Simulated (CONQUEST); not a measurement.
**A series of single points on LiPd**

System: LiPd (P-6m2, 4 atoms in the cell).
Method: Kohn-Sham DFT of a periodic cell, PBE, PseudoDojo NC PBE, no spin polarisation (CONQUEST 1.3).

The 7 runs differ only in the geometry, by an even scaling of the cell at fixed fractional positions. The structure derives from an entry of the Crystallography Open Database.

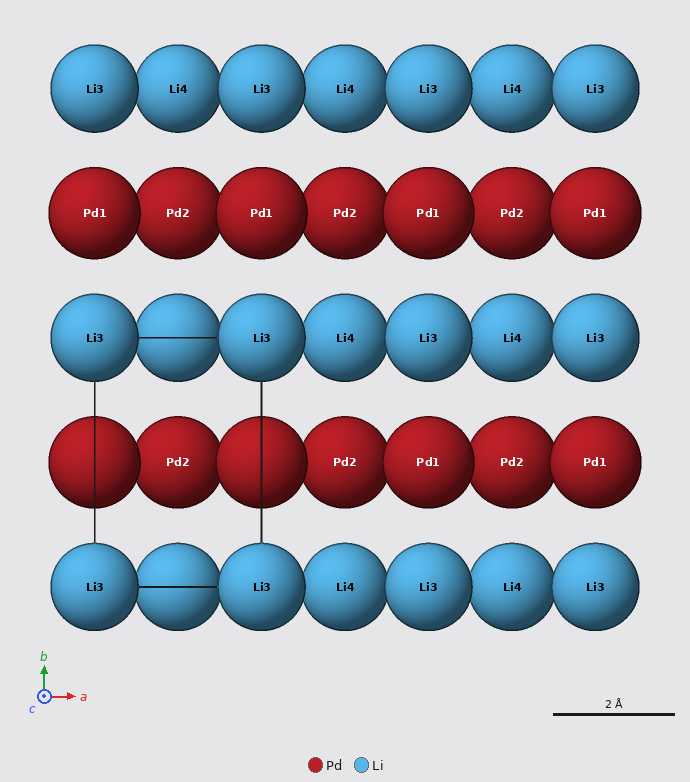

Figure 1. The structure of run 4 (spheres-only view of the cell of the calculation, repeated 3 × 2 × 1, along the c axis; atoms are numbered from 1 in the order of the input).

### Input of run 4
```
IO.Title LiPd
IO.Coordinates coords.dat
IO.FractionalAtomicCoords T
IO.Iprint 2
IO.Iprint_init 1
General.NumberOfSpecies 2
General.PseudopotentialType hamann
AtomMove.TypeOfRun static
AtomMove.FullStress T
Grid.PointsAlongX 32
Grid.PointsAlongY 40
Grid.PointsAlongZ 48
DM.SolutionMethod diagon
Diag.MPMesh T
Diag.GammaCentred T
Diag.MPMeshX 7
Diag.MPMeshY 5
Diag.MPMeshZ 4
Diag.kT 0.00183747
minE.SCTolerance 1e-6
SC.MaxIters 100
IO.AtomChargeOutput T
%block ChemicalSpeciesLabel
1 106.420 Pd
2 6.940 Li
%endblock
```

Command:
```bash
Conquest
```

Lattice vectors (Å) and fractional positions of run 4:
```
   2.767300    0.000000    0.000000
   0.000000    4.130600    0.000000
   0.000000    0.000000    4.793104
Pd  0.000000  0.500000  0.666667
Pd  0.500000  0.500000  0.166667
Li  0.000000  0.000000  0.000000
Li  0.500000  0.000000  0.500000
```

Run 6 has the same physical settings and fractional positions; its lattice vectors (Å) are:
```
   2.803716    0.000000    0.000000
   0.000000    4.184956    0.000000
   0.000000    0.000000    4.856179
```

### Results, with one run withheld

| run | volume per atom (Å³) | free energy per atom, from the lowest run given (meV) | pressure (GPa) |
| --- | --- | --- | --- |
| 1 | 12.875 | 45.28 | 11.49 |
| 2 | 13.149 | 28.34 | 8.47 |
| 3 | 13.423 | 15.82 | 6.25 |
| 4 | 13.697 | 6.85 | 4.28 |
| 5 | 13.971 | 1.11 | 2.34 |
| 6 | 14.245 | ? | ? |
| 7 | 14.519 | 0.00 | −1.15 |

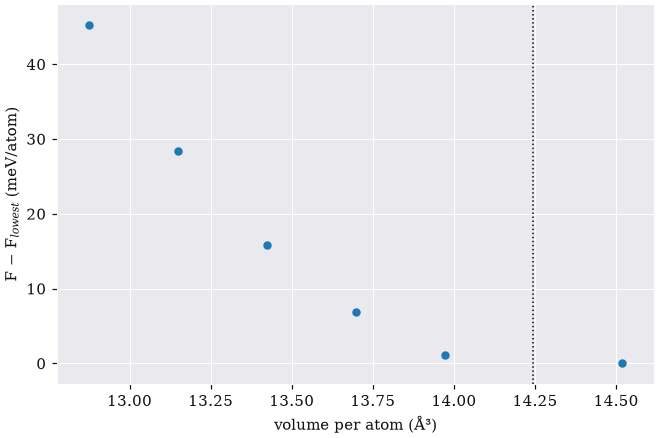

Figure 2. Free energy per atom of the runs given; the dotted line marks run 6.

Fit the runs given and predict run 6.

A cubic polynomial in V^(−2/3) (the Birch–Murnaghan form), fitted to the 6 runs given, misses them by at most 0.15 meV per atom. With x = V^(−2/3) − 0.17562 Å⁻², it reads F = 9.893 + 3658.3 x + 2.9765e+05 x² − 1.6016e+06 x³ (meV per atom). At run 6 it gives −0.94 meV per atom, and the run itself gives −0.80. The slope of the fit gives a pressure −dF/dV of 0.35 GPa there, and the run prints 0.17 GPa. The two needn't agree exactly: the fit is approximate, and the printed stress is taken on a finite basis. The fit has its minimum at 14.298 Å³ per atom, where V d²F/dV² gives 93.5 GPa. Cell shape and fractional positions are held, so this is the stiffness under even scaling; the relaxed bulk modulus wasn't computed.

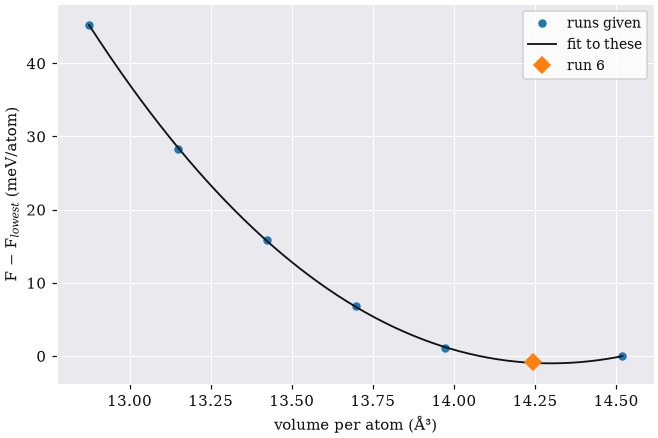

Figure 3. The fit and the withheld run.

### Some lines of the output (run 6)
```
[...]
          DFT Total Energy                 :      -285.333772071504995 Ha
          Free Energy (E-TS)               :      -285.459018940820272 Ha
          DFT Total Energy                 :      -285.458370568566579 Ha
          Free Energy (E-TS)               :      -285.458910607305540 Ha
          DFT Total Energy                 :      -285.458005791370510 Ha
          Free Energy (E-TS)               :      -285.458806375546601 Ha
          DFT Total Energy                 :      -285.458398084210899 Ha
          Free Energy (E-TS)               :      -285.458797243462016 Ha
          DFT Total Energy                 :      -285.458419161140114 Ha
          Free Energy (E-TS)               :      -285.458796589875419 Ha
          DFT Total Energy                 :      -285.458418196837272 Ha
      | Free Energy as E-TS      =      -285.458796589875419 Ha
      |* DFT total energy        =      -285.458418196837272 Ha
    force: Average pressure:      0.16622711 GPa
```

Notes: With a small basis of atomic orbitals these values can differ much from converged plane-wave results.

Run times: 7 timed runs behind this (PBE equation of state) took 67 to 93 s of wall time each (median 83 s), on one thread of AMD EPYC 9R45 (Zen 5). The hosts were shared, so the times are rough.
